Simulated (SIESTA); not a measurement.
System: FeS₂ (space group Pa-3).

Method: DFT in numerical atomic orbitals with pseudopotentials, collinear spins; energies at scaled volumes of the given cell, shape and fractions fixed, counted from the fit's minimum, third-order Birch-Murnaghan fit (SIESTA 5.4.2). All runs: collinear spin.

```tsv
setting	value
occupations	Fermi–Dirac
smearing width	0.05 eV
potentials	PseudoDojo 0.4 standard, converted to PSML, two zetas on semicore shells
```

Settings that differ: LDA: k mesh 4×4×4; PBE: k mesh 5×5×5.

Predict the pressure against volume, with one curve for each functional. The cases: LDA; PBE.

The fitted equilibrium volumes, smallest first, are LDA 12.499, PBE 13.345 Å³/atom. The fitted bulk moduli, smallest first, are PBE 156.5, LDA 194.1 GPa. For LDA, the pressure falls from 0.67 GPa at volume 12.46 Å³/atom to −17.25 GPa at 14.05 Å³/atom, and changes sign near 12.50 Å³/atom. For PBE, the pressure falls from 12.67 GPa at volume 12.46 Å³/atom to −4.66 GPa at 13.78 Å³/atom, and changes sign near 13.35 Å³/atom.

LDA:
| volume (Å³/atom) | pressure (GPa) |
| --- | --- |
| 12.46 | 0.67 |
| 12.72 | −3.32 |
| 12.99 | −6.80 |
| 13.25 | −9.88 |
| 13.52 | −12.68 |
| 13.78 | −15.04 |
| 14.05 | −17.25 |

PBE:
| volume (Å³/atom) | pressure (GPa) |
| --- | --- |
| 12.46 | 12.67 |
| 12.72 | 8.30 |
| 12.99 | 4.56 |
| 13.25 | 1.08 |
| 13.52 | −1.94 |
| 13.78 | −4.66 |

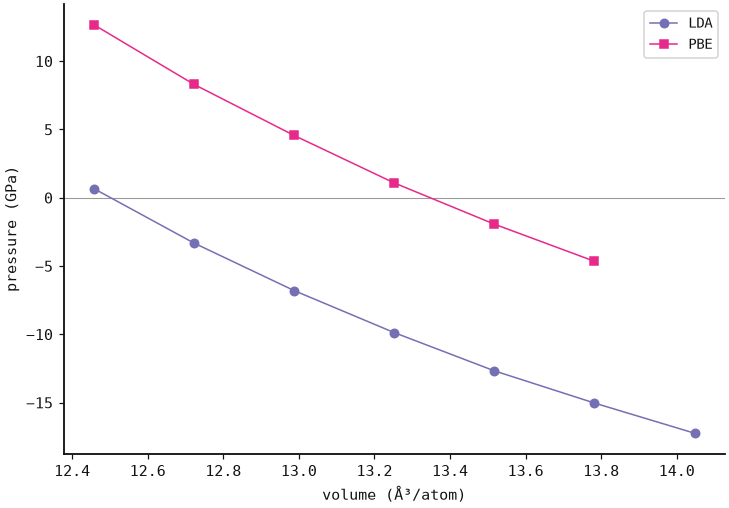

Keep in mind: the fit and the printed pressures may not fully agree, or the minimum may lie near the end of the range (LDA); mulliken charges mean little with such far-reaching orbitals; short basis over semicore shells; the atomic fractions, and in a volume scan the shape, are frozen while scaling, which makes layered, chain and framework solids too stiff.

Wall time of the runs with 12 atoms in the input: LDA single point (7 runs), 4.9 to 6.1 min each; PBE single point (6 runs), 5.7 to 11 min each; LDA equation of state, 40 min; PBE equation of state, 41 min. They ran on one thread of Intel Xeon 6975P-C (Granite Rapids). The times give a sense of scale, and aren't a controlled comparison. The hosts were shared with other jobs.
